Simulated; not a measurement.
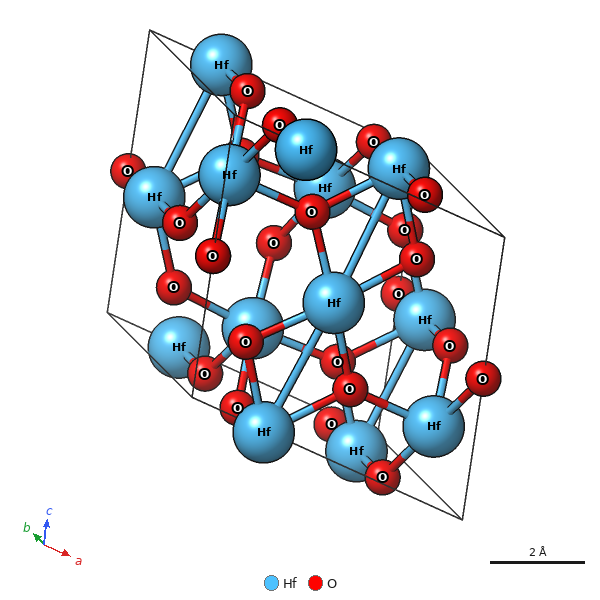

The structure above is drawn in ball-and-stick style and viewed slightly off an axis. The wireframe shows the supercell. The host is HfO2, in a cell of 24 sites, and the cell carries a charge of +1.

> How does this supercell depart from the perfect host?

An oxygen vacancy. Around the empty site lie three Hf and one O at about 2.2 to 2.6 Å.

Computational set-up: DFT PBEsol, scalar-relativistic, plane waves, PAW, 420 eV cutoff, k-mesh 2×2×2, Gaussian smearing of 0.01 eV, collinear spins.

> Does the cell have a net magnetic moment?

Yes, a net moment of 1.0 μB per cell in this solution.

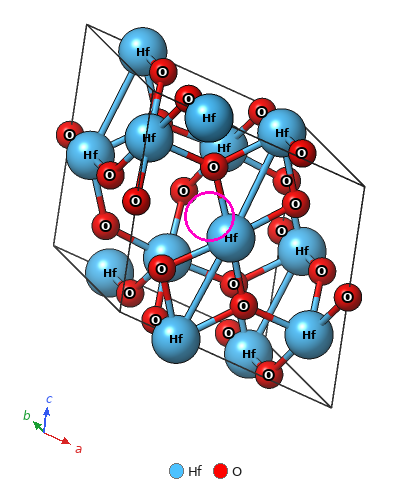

The same cell with a ring at the defect's site.

The atoms were relaxed in the host's cell with DFT PBEsol, scalar-relativistic, plane waves, PAW.

Cost: the PBEsol relaxation behind this (23 atoms in its input) took 2 min of wall time on 4 threads of AMD EPYC 7R43 (Zen 3), with a peak memory of 1.7 GiB. The machine was shared, and the program was a development build.
